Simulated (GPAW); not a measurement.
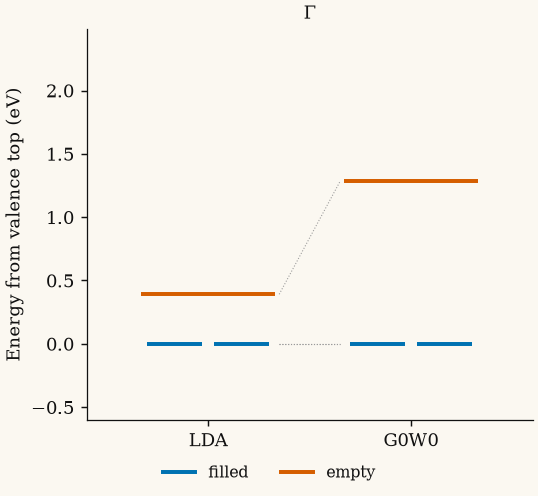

Levels at Γ in LDA and in G0W0, each set counted from its own valence top.

System: Cd₂SeS, space group P3m1, 4 atoms in the cell; a = 4.298 Å, c = 7.008 Å (hexagonal axes). Starting point: LDA, the program's PAW data sets (release 1.2.1) made for this functional, no spin polarisation, no spin-orbit coupling, 4×4×2 k mesh, 450 eV cutoff, Fermi-Dirac smearing of 0.001 eV (GPAW 26.7.0). Many-body step: G0W0 with response cutoff 100 eV, frequency model plasmon pole and response bands 254, extrapolated in the response cutoff.

What does G0W0 do to the gap?

Answer. Over the k points that were corrected, the smallest gap goes from 0.39 eV in LDA (direct at Γ) to 1.28 eV in G0W0 (direct at Γ), a change of +0.89 eV.

What are the quasiparticle weights at the band edges?

Answer. The quasiparticle weight (renormalisation factor) lies between 0.78 and 0.80 for the top filled and first empty levels.

| k point | LDA direct gap (eV) | G0W0 direct gap (eV) |
| --- | --- | --- |
| Γ | 0.39 | 1.28 |

The k mesh is coarse (spacing up to 0.45 Å⁻¹), so the values aren't converged. The quasiparticle gap is taken among the few k points that were corrected. The long-wavelength limit can be off by several per cent where d states take part. Spin-orbit coupling is left out, which matters for Se. The cell comes from a database of computed structures, and whether it is the stable form of this composition wasn't checked. The mesh is finite, so these values aren't fully converged.

Run time: the GPAW run behind this (4 atoms in its input) took 7.5 min (wall time) on one thread of Arm Neoverse V2. The host was shared, so the time is rough.
